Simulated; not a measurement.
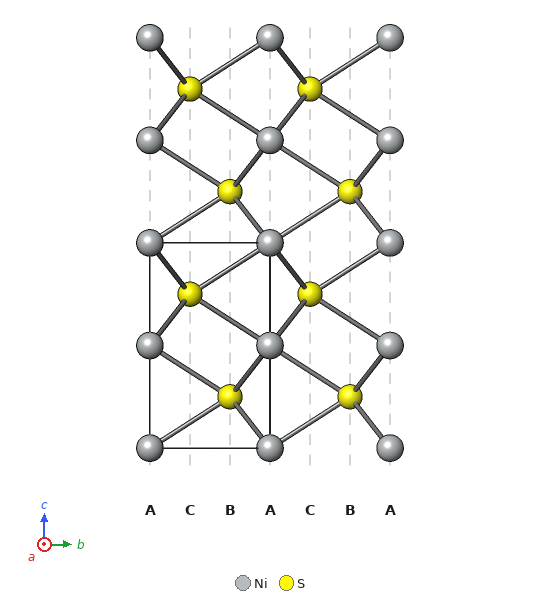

The picture looks along a close-packed row of the hexagonal mesh; c points upwards. The dashed lines mark the three columns A (0, 0), B (1/3, 2/3) and C (2/3, 1/3). The sequence starts with the first layer at or above the cell's origin.

NiS. Coordinates: the end point of a relaxation with DFT LDA, scalar-relativistic, plane waves, PAW.

Give the sequence of layers in one repeat, with element and column.

Answer. Ni(A) – S(B) – Ni(A) – S(C) (four layers in 5.00 Å).

How are the S layers alone stacked?

Answer. S layers alone: BC, the hexagonal close-packed type.

Which positions between or in the S layers do the other atoms fill?

Answer. Ni: two octahedral sites, counted in one hexagonal cell.

Heights of the layers:

```csv
layer,atoms (column),height (Å),to next (Å)
1,Ni(A),0.00,1.25
2,S(B),1.25,1.25
3,Ni(A),2.50,1.25
4,S(C),3.75,1.25
```

The LDA cell relaxation behind this (4 atoms in its input) took 2.2 min of wall time on one thread of Arm Neoverse N1. The host was shared with other jobs. The program was a development build.
